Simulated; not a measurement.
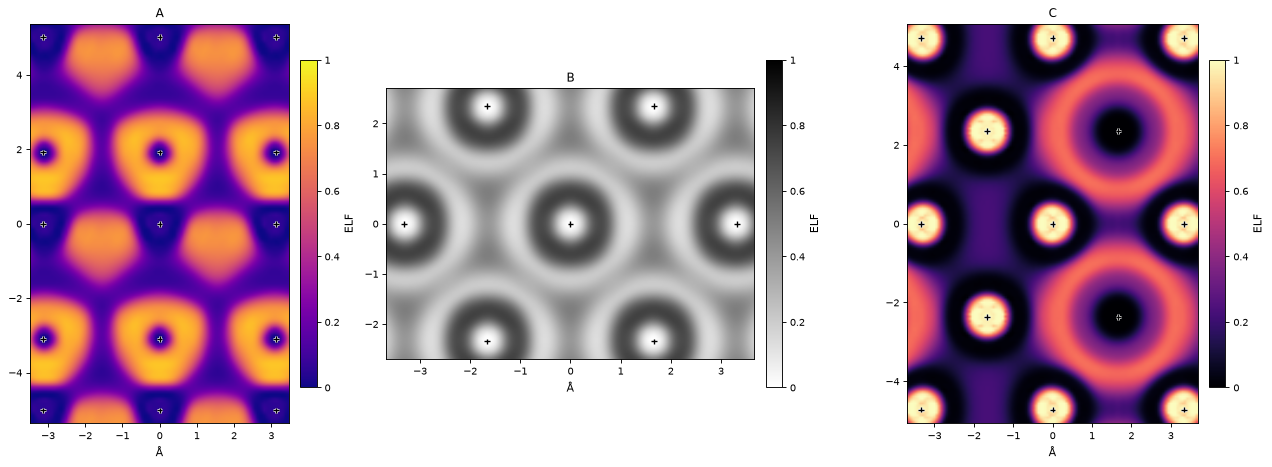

The electron localisation function of 3 systems, each on a plane through atoms (crosses mark nuclei in the plane).

The calculation used DFT PBE, scalar-relativistic, plane waves, PAW.

System 1: Ta, the (101) plane of the conventional cell. Space group Im-3m; computed without spin polarisation.

```
CELL_PARAMETERS angstrom
3.31879 0.00000 0.00000
0.00000 3.31879 0.00000
0.00000 0.00000 3.31879
ATOMIC_POSITIONS crystal
Ta 0.00000 0.00000 0.00000
Ta 0.50000 0.50000 0.50000
```

System 2: AlN, the (010) plane of the conventional cell. Space group P6₃mc.

```xyz
4
Lattice="3.1302 0.0000 0.0000 -1.5651 2.7109 0.0000 0.0000 0.0000 5.0180" Properties=species:S:1:pos:R:3 pbc="T T T"
Al    0.0000    1.8073    5.0141
Al    1.5651    0.9036    2.5051
N     0.0000    1.8073    1.9107
N     1.5651    0.9036    4.4197
```

System 3: Li3Sb, the (011) plane of the conventional cell. Space group Fm-3m; changed on purpose from its base cell (volume × 1.06).

Q: Match each panel to its system.

A: Panel A is system 2, AlN: the plane holds Al and N. Al–N (1.91 Å): the ELF peaks at about 0.90 in the valence shell of N, 0.7 Å from its nucleus, and is about 0.85 at the midpoint. Panel B is system 1, Ta: the plane holds Ta. Ta–Ta (2.87 Å): the ELF is about 0.30 at the midpoint (no shared electron pair shows on this line). Panel C is system 3, Li3Sb: the plane holds Li and Sb. Li–Sb (2.89 Å): the ELF peaks at about 0.70 in the valence shell of Sb, 1.5 Å from its nucleus, and is about 0.70 at the midpoint.

Wall times: PBE single point (4 atoms), 3.2 s; PBE cell relaxation (2 runs), 13 to 24 s each. They ran on one thread of Arm Neoverse V1. Launch command: `dft run input.yaml --threads 1 --pin off --max-ram 2560MiB --backend cpu --events-out ev --progress --plain --runs-dir out`. The times give a sense of scale, and aren't a controlled comparison. The hosts were shared, so the times are rough. The program was a development build.
